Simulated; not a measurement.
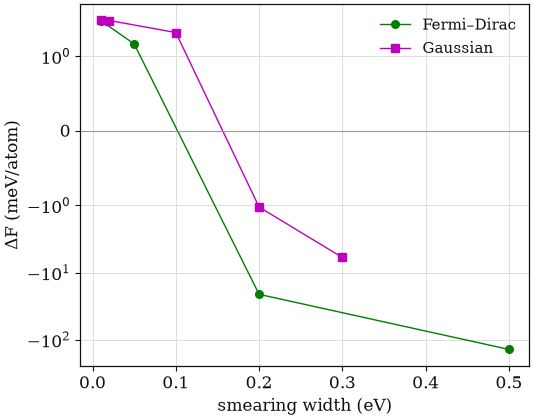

Free energy against smearing width for several smearing schemes.
Al3Cu (P4/mmm, 4 atoms in the cell); the program, DFT PBEsol, scalar-relativistic, plane waves, PAW; cutoff 420 eV, 16×16×6 k-mesh.
ΔF is counted from the tetrahedron result.

**How far does each scheme shift the free energy at its largest width?**

Fermi–Dirac smearing: −140 meV/atom at 0.5 eV. Gaussian smearing: −6 meV/atom at 0.3 eV.

Cost: 10 timed runs behind this (PBEsol single point) took 12 to 22 s of wall time each (median 16 s), on one thread of Intel Xeon Platinum 8259CL (Skylake/Cascade Lake). Shared hosts; development build.
